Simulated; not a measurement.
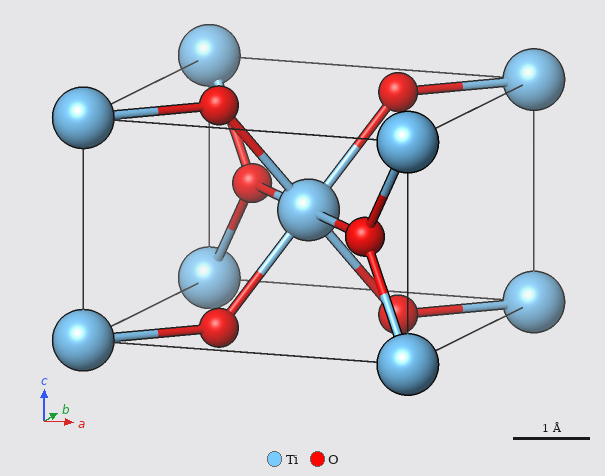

This ball-and-stick model is shown slightly off an axis. The frame is the conventional unit cell; atoms at its boundary are shown with their periodic copies.

TiO₂, space group Pnnm (No. 58), a = 4.60 Å, b = 4.60 Å, c = 2.99 Å, α = 90.00°, β = 90.00°, γ = 90.00°.

Electronic-structure method: DFT r2SCAN+U, scalar-relativistic, plane waves, PAW. Parameters: wavefunction cutoff 500 eV, a 6×6×8 k-point mesh, Gaussian smearing of 0.05 eV, U_eff = 4.00 eV on Ti d, no spin polarisation.

How large a gap does the method give, if there is one?

A semiconductor at this level, with a gap of 2.71 eV on the k-mesh (the true edges may lie between mesh points, so the gap can be somewhat smaller).

Would the cell expand or shrink if it could?

The computed pressure is -0.3 GPa (stretched: it would shrink). The stress isn't hydrostatic: its largest component is 1.2 GPa in size.

The cell started as a structure as deposited in the Crystallography Open Database. The cell was then strained or its atoms displaced on purpose. An electronic-structure calculation with the program was run on it.

Time and hardware: the r2SCAN+U single point behind this (6 atoms in its input) needed 11 s (wall time) on 2 threads of AMD EPYC 7R43 (Zen 3), with a peak memory of 0.77 GiB. The command was `dft run input.yaml --threads 2 --pin off --max-ram 5120MiB --backend cpu --events-out ev --progress --plain --runs-dir out`. The host was shared with other jobs. The program was a development build.
